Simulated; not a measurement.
Consider Cu.

Input

```
crystal:
  lattice:
    - [-1.4732621048, 1.4732621048, 1.3819816208]
    - [1.4732621048, -1.4732621048, 1.3819816208]
    - [2.9465242096, 2.9465242096, 0.0]
  atoms:
    - { symbol: Cu, position: [0.0667701191, -0.1444122515, 0.0] }
    - { symbol: Cu, position: [0.4332298809, 0.6444122515, 0.5] }
basis:
  ecutwfc: 520.0
kpoints:
  mp_grid: { grid: [20, 20, 12] }
hamiltonian:
  xc: pbe
  pseudopotentials: { kind: paw, paw: { folder: soft_1 } }
scf:
  occupations: { method: gaussian, width: 0.15 }
output:
  forces: true
  stress: true
  eigenvalues: true
  write_density: true
  write_potential: true
  elf: true
  volumetric_format: npy
```

Launched as:

```sh
dft run input.yaml --threads 2 --pin off --max-ram 4096MiB --backend cpu --events-out ev --progress --plain --runs-dir out
```

Below, planes, directions and counts refer to the conventional cell (a = 2.50 Å, b = 4.17 Å, c = 2.50 Å, α = 90.00°, β = 112.89°, γ = 90.00°).

Space group P2₁/m; a point of a scan over the structure, not its minimum; a cell that goes back to a database of computed crystals (as listed there, or changed since), not necessarily the ambient phase; not relaxed (largest force 0.5 eV/Å); computed pressure about 3 GPa in this cell; computed without spin polarisation; PAW files of the earlier set (soft_1).

Computed with DFT PBE, scalar-relativistic, plane waves, PAW.

Predict the electron localisation function between the atoms.

Cu–Cu (2.50 Å): the ELF is about 0.20 at the midpoint: no shared electron pair shows on this line.

Does the calculation make it a metal, or give it a gap?

It is metallic or semimetallic at this level of theory: no gap opens.

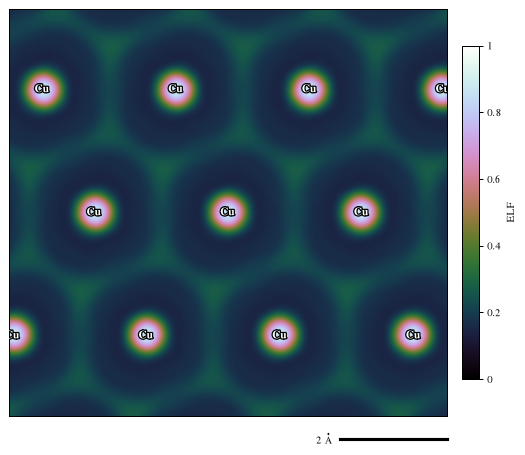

Computed electron localisation function on the (010) plane of the conventional cell. 

Core electrons are frozen (PAW), and the valence fields are smoothed inside the atomic spheres.

Run time: the PBE single point behind this (2 atoms in its input) took 73 s (wall time) on 2 threads of Arm Neoverse N1, with a peak memory of 0.95 GiB. The host was shared with other jobs. The program was a development build.
